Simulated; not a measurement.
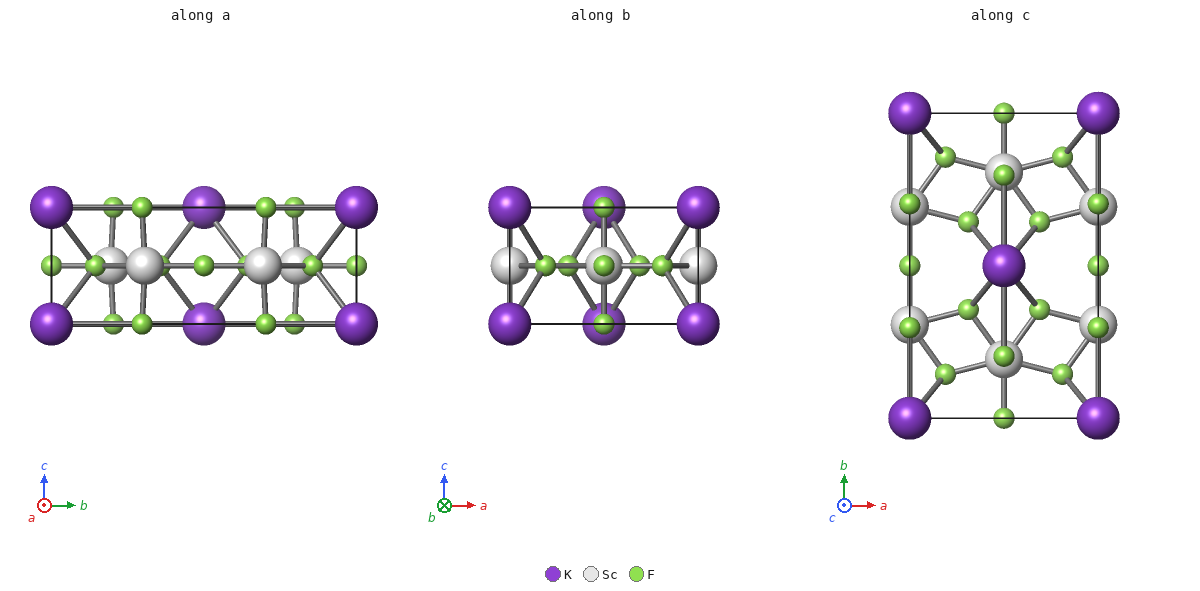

We look at a ball-and-stick model of the crystal along the a axis, along the b axis and along the c axis. Atoms at the boundary of the conventional unit cell (the box) are drawn once for each face, edge or corner they touch.

The box has a = 6.54 Å, b = 10.59 Å, c = 4.05 Å, α = 90.00°, β = 90.00°, γ = 90.00°.

Bonding distances used: F–K up to 3.38 Å, F–Sc up to 2.65 Å (cut-off distances).

The composition is KSc2F7.

> Lattice type?

Base-centred orthorhombic.

> Name the space group.

Cmmm (No. 65), with K on 2a, Sc on 4j, F on 4i, F on 8q and F on 2c.

> What lies around Sc?

Each Sc has seven F at about 2.0 to 2.1 Å.

> Describe the connectivity.

The bonds build a three-dimensional framework.

It goes back to a structure listed in the Materials Project. Earlier steps of the study may have refined or changed the cell and positions. An electronic-structure calculation with the program was run on it.

Run time: the PBEsol single point behind this (10 atoms in its input) took 4 s (wall time) on 2 threads of Arm Neoverse V2, with a peak memory of 0.46 GiB. The host was shared, and the program was a development build.
